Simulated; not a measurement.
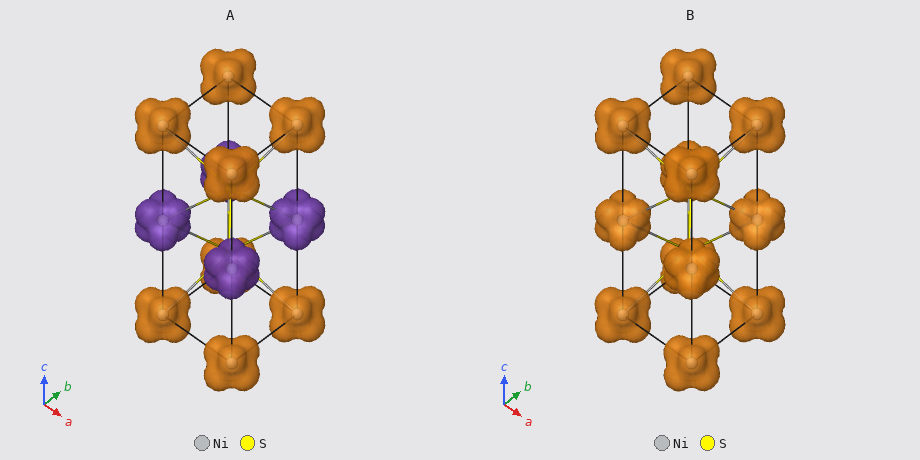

The picture shows: NiS. Spin density of two self-consistent states of the same cell, at +0.15 (orange) and −0.15 e/Å³ (purple).

Space group P6₃/mmc; Hubbard U of 6.2 eV on Ni d only; spin-polarised.

The calculation used DFT, LDA+U, PAW, plane waves, scalar-relativistic.

Core electrons are frozen (PAW), and the valence fields are smoothed inside the atomic spheres.

```yaml
crystal:
  lattice:
    - [3.42000, 0.00000, 0.00000]
    - [-1.71000, 2.96181, 0.00000]
    - [0.00000, 0.00000, 5.30000]
  atoms:
    - { symbol: Ni, position: [0.00000, 0.00000, 0.00000] }
    - { symbol: Ni, position: [0.00000, 0.00000, 0.50000] }
    - { symbol: S, position: [0.33333, 0.66667, 0.25000] }
    - { symbol: S, position: [0.66667, 0.33333, 0.75000] }
```

Q: Describe the two states. Which lies lower in energy?

A: State A: antiferromagnetic in this solution, which needn't be the ground state, with every nearest magnetic neighbour opposed; Ni: +1.2 μB and −1.2 μB in one cell of 4 atoms. State B: parallel moments (a ferromagnetic arrangement) in this solution; Ni: +1.2 μB (×2) in one cell of 4 atoms, with smaller moments on S (up to +0.20 μB). State A lies lower by 156 meV per atom.

Run times: of two timed runs behind this (inputs of 4 atoms), the shorter took 5.5 s of wall time and the longer 6.5 s, on 2 threads of Arm Neoverse V2. Launch command: `dft run input.yaml --threads 2 --pin off --max-ram 5120MiB --backend cpu --events-out ev --progress --plain --runs-dir out`. The hosts were shared, and the program was a development build.
